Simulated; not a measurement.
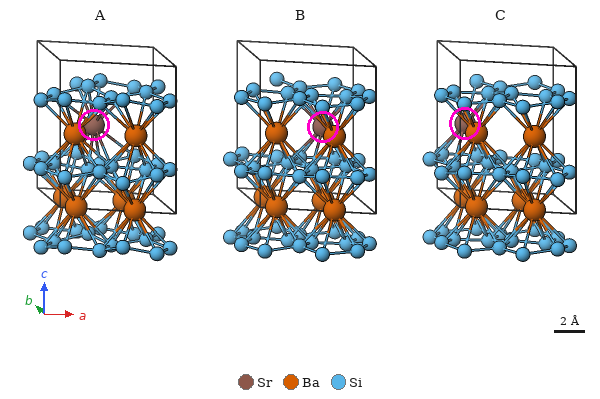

3 geometries from a converged minimum-energy path of a defect cell of composition Ba6SrSi16 (23 atoms in the cell), shuffled. A ball-and-stick model of the simulation cell (origin moved), seen slightly off an axis. The moving atom is ringed, with any periodic copies. Bonds to atoms that aren't drawn are left out.

Level of theory: DFT PBE, scalar-relativistic, plane waves, PAW. Run with plane-wave cutoff 420 eV; k-point mesh 3 × 3 × 2; Gaussian smearing 0.1 eV; 5 movable images; climbing image.

One of them is the converged climbing image. Which?

A. In order along the path, whose images run from 0 to 6: B (image 0, 0.00 eV), A (image 3, +1.26 eV), C (image 6, 0.00 eV). The Sr atom travels furthest, 4.17 Å from end to end, along −a, on a straight line. At the highest image its nearest neighbour (Si) is 3.12 Å away, against 3.39 Å at the start, and the surrounding atoms stand up to 0.49 Å off the mean of their end positions.

Limits of the set-up: the periodic images lie only 8.3 Å apart, so the values are limited by the cell's size.

The run took 21 min on 4 threads of Arm Neoverse V1 (shared host), peak memory 3.7 GiB.
